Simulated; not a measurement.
A series of calculations on AlCu₃

Part 1: Vibrations

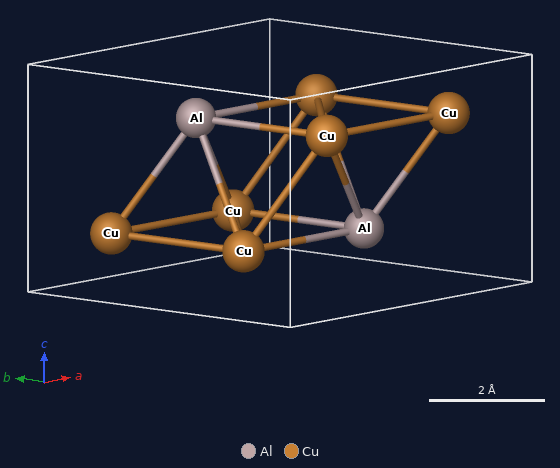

Phonons of crystalline AlCu$_{3}$ at 0.98 times its rest volume, space group P6₃/mmc (No. 194), at the zone centre. A ball-and-stick model of the cell of the calculation, seen from a free direction.

These are results of DFT PBEsol, scalar-relativistic, plane waves, PAW, not measurements.

The input:
```yaml
crystal:
  lattice:
    - [5.1092963378, 0.0, 0.0]
    - [-2.5546481689, 4.424780424, 0.0]
    - [0.0, 0.0, 4.1493633246]
  atoms:
    - { symbol: Al, position: [0.6666666667, 0.3333333333, 0.25] }
    - { symbol: Al, position: [0.3333333333, 0.6666666667, 0.75] }
    - { symbol: Cu, position: [0.3306973191, 0.1653486595, 0.75] }
    - { symbol: Cu, position: [0.8346513405, 0.1653486595, 0.75] }
    - { symbol: Cu, position: [0.8346513405, 0.6693026809, 0.75] }
    - { symbol: Cu, position: [0.6693026809, 0.8346513405, 0.25] }
    - { symbol: Cu, position: [0.1653486595, 0.8346513405, 0.25] }
    - { symbol: Cu, position: [0.1653486595, 0.3306973191, 0.25] }
basis:
  ecutwfc: 420
kpoints:
  mp_grid: { grid: [12, 12, 8] }
hamiltonian:
  xc: pbesol
scf:
  occupations: { method: fermi_dirac, width: 0.15 }
output:
  eigenvalues: true
phonons:
  method: dfpt
  eigenvectors: true
```

Launched with:
```bash
dft run input.yaml --threads 2 --pin off --max-ram 7168MiB --backend cpu --events-out ev --progress --plain --runs-dir out
```

The frequencies depend somewhat on the k-mesh and the smearing.

Give the spectrum at this point.

Answer. The calculation's cell holds 8 atoms, so there are 21 optical modes, in 14 levels. The optical modes span 3E₂g + A₂g + E₁g + B₁u + 2B₁g + 2E₁u + E₂u + B₂u + A₁g + A₂u. No level is unstable.

```tsv
level	symmetry	frequency (cm⁻¹)	activity
1	E₂g	124	Raman-active
2	A₂g	134	silent
3	E₁g	143	Raman-active
4	E₂g	148	Raman-active
5	B₁u	178	silent
6	B₁g	180	silent
7	E₁u	193	infrared-active
8	E₂u	202	silent
9	B₂u	225	silent
10	A₁g	242	Raman-active
11	A₂u	296	infrared-active
12	E₁u	308	infrared-active
13	E₂g	321	Raman-active
14	B₁g	324	silent
```

In this calculation the crystal has no gap, so free carriers would screen its infrared response.

The displacement patterns (one member of each degenerate set), 6 of the levels:

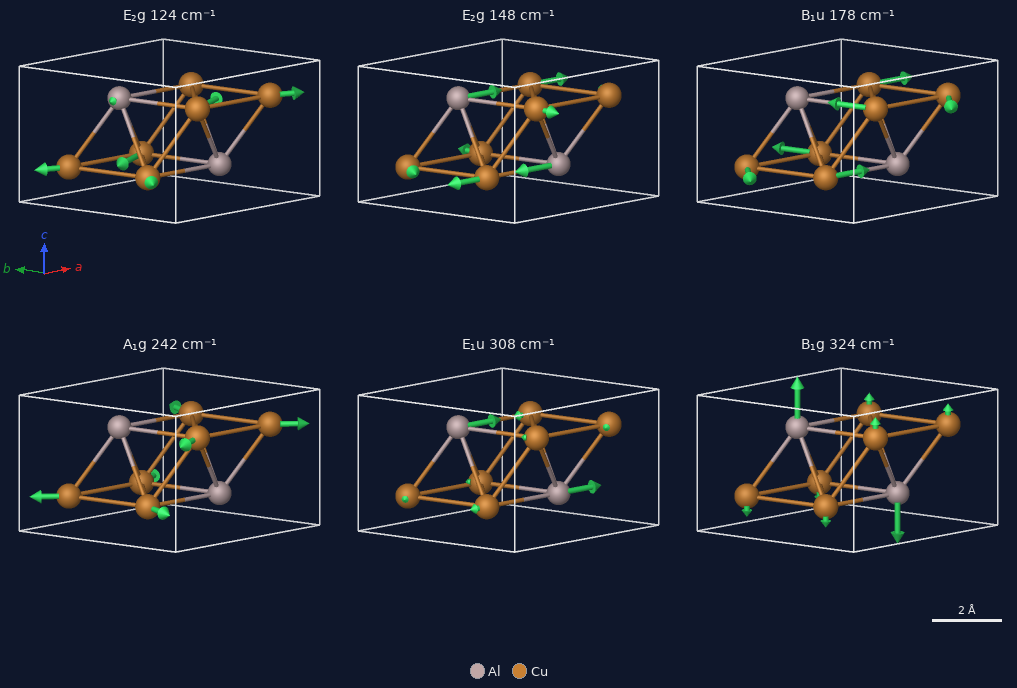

Part 2: One mode

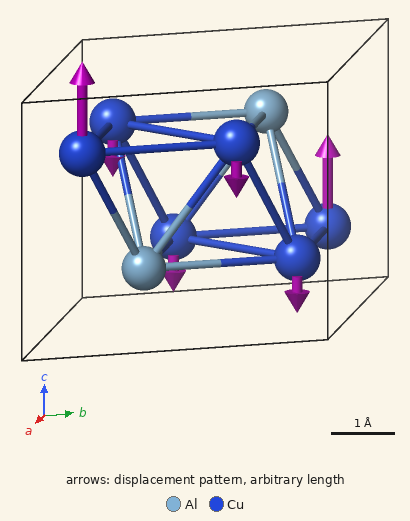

One vibrational mode of a crystal of AlCu$_{3}$ at the zone centre. Displacements are drawn as purple arrows; their common scale and sign are arbitrary. The picture is a ball-and-stick view of the cell of the calculation, seen slightly off an axis.

These are results of DFT PBEsol, scalar-relativistic, plane waves, PAW, not measurements.

Input
```yaml
crystal:
  lattice:
    - [5.1446000712, 0.0, 0.0]
    - [-2.5723000356, 4.4553543539, 0.0]
    - [0.0, 0.0, 4.1761331227]
  atoms:
    - { symbol: Al, position: [0.6666666667, 0.3333333333, 0.25] }
    - { symbol: Al, position: [0.3333333333, 0.6666666667, 0.75] }
    - { symbol: Cu, position: [0.3305652765, 0.1652826383, 0.75] }
    - { symbol: Cu, position: [0.8347173617, 0.1652826383, 0.75] }
    - { symbol: Cu, position: [0.8347173617, 0.6694347235, 0.75] }
    - { symbol: Cu, position: [0.6694347235, 0.8347173617, 0.25] }
    - { symbol: Cu, position: [0.1652826383, 0.8347173617, 0.25] }
    - { symbol: Cu, position: [0.1652826383, 0.3305652765, 0.25] }
basis:
  ecutwfc: 420
kpoints:
  mp_grid: { grid: [12, 12, 8] }
hamiltonian:
  xc: pbesol
scf:
  occupations: { method: fermi_dirac, width: 0.15 }
output:
  eigenvalues: true
phonons:
  method: dfpt
  eigenvectors: true
```

Command:
```bash
dft run input.yaml --threads 2 --pin off --max-ram 7168MiB --backend cpu --events-out ev --progress --plain --runs-dir out
```

The frequencies depend somewhat on the k-mesh and the smearing.

Question: Give the symmetry, activity and frequency of this mode.

Answer: This is the E₂u mode (doubly degenerate; one member of the set is drawn) at 24.0 meV, optical level 8 of 14, counted from below, silent by symmetry (neither infrared- nor Raman-active). The Al atoms stay at rest; atoms of one kind move against one another, with no net shift of their sublattice.

Part 3: Softest mode

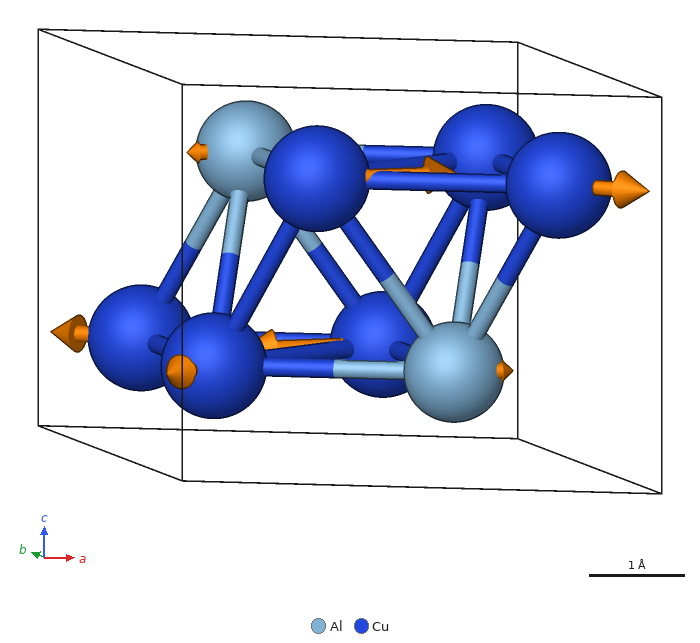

The lowest optical mode of crystalline AlCu3 at 1.02 times its rest volume, space group P6₃/mmc (No. 194), at the zone centre. The orange arrows are the displacements of the atoms (eigenvector over the root of the mass), of arbitrary overall length and sign. A ball-and-stick model of the cell of the calculation, seen slightly off an axis.

All numbers below come from an electronic-structure code, DFT PBEsol, scalar-relativistic, plane waves, PAW.

The input:
```yaml
crystal:
  lattice:
    - [5.1795036385, 0.0, 0.0]
    - [-2.5897518193, 4.48558173, 0.0]
    - [0.0, 0.0, 4.2024394026]
  atoms:
    - { symbol: Al, position: [0.6666666667, 0.3333333333, 0.25] }
    - { symbol: Al, position: [0.3333333333, 0.6666666667, 0.75] }
    - { symbol: Cu, position: [0.3304351327, 0.1652175664, 0.75] }
    - { symbol: Cu, position: [0.8347824336, 0.1652175664, 0.75] }
    - { symbol: Cu, position: [0.8347824336, 0.6695648673, 0.75] }
    - { symbol: Cu, position: [0.6695648673, 0.8347824336, 0.25] }
    - { symbol: Cu, position: [0.1652175664, 0.8347824336, 0.25] }
    - { symbol: Cu, position: [0.1652175664, 0.3304351327, 0.25] }
basis:
  ecutwfc: 420
kpoints:
  mp_grid: { grid: [12, 12, 8] }
hamiltonian:
  xc: pbesol
scf:
  occupations: { method: fermi_dirac, width: 0.15 }
output:
  eigenvalues: true
phonons:
  method: dfpt
  eigenvectors: true
```

Run as
```bash
dft run input.yaml --threads 2 --pin off --max-ram 7168MiB --backend cpu --events-out ev --progress --plain --runs-dir out
```

The frequencies depend somewhat on the k-mesh and the smearing.

Is the structure stable against all modes at this point?

Answer. Yes: this softest mode has a real frequency, and so have all others here. That speaks for this wave vector alone: the rest of the zone isn't judged here. This is the E₂g mode (doubly degenerate; one member of the set is drawn) at 14.4 meV, the lowest optical level, Raman-active by symmetry. Atoms of one kind move against one another, with no net shift of any sublattice; the kinetic energy is shared as Cu 99 %, Al 1 %.

Timing: 3 timed runs behind this (PBEsol phonon) took 14 to 35 min of wall time each, on 2 threads of Arm Neoverse V1 or Intel Xeon 6975P-C (Granite Rapids). The hosts were shared with other jobs. The program was a development build.
